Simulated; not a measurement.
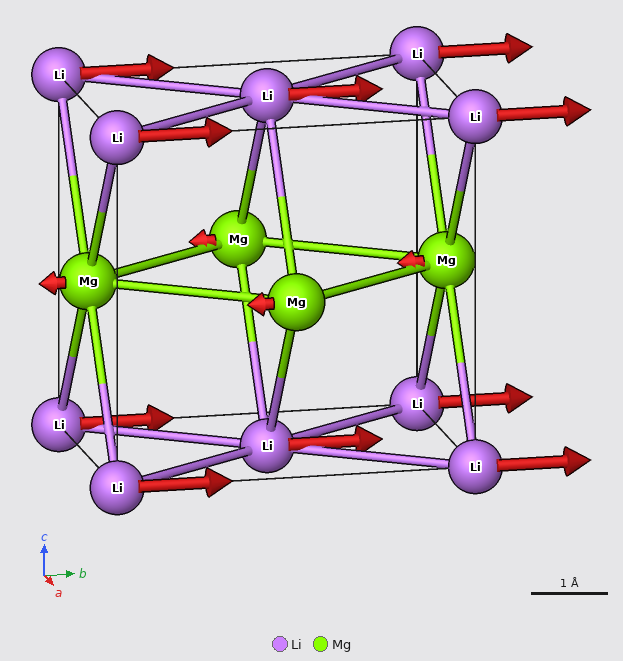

Phonons of a crystal of LiMg, space group Cmmm (No. 65), at the zone centre. The optical levels lie at 83, 248, 315 cm⁻¹. One mode is drawn. The red arrows are the displacements of the atoms (eigenvector over the root of the mass), of arbitrary overall length and sign. A ball-and-stick model of the conventional cell (2 times the calculation's cell), seen slightly off an axis. Lengths and directions refer to the drawn axes.

Method: DFT LDA, scalar-relativistic, plane waves, PAW. (plane-wave cutoff 420 eV; k-point mesh 14 × 14 × 10; occupations fermi dirac; smearing width 0.15 eV; no spin polarisation)

The frequencies depend somewhat on the k-mesh and the smearing.

To which level does it belong?

The level at 83 cm⁻¹. This is the B₂u mode, the lowest optical level, infrared-active by symmetry. The Li sublattice moves against the Mg sublattice, along b; the kinetic energy is shared as Li 78 %, Mg 22 %. In this calculation the crystal has no gap, so free carriers would screen its infrared response.

The LDA phonon run behind this took 22 s of wall time on one thread (processor not recorded). The program was a development build.
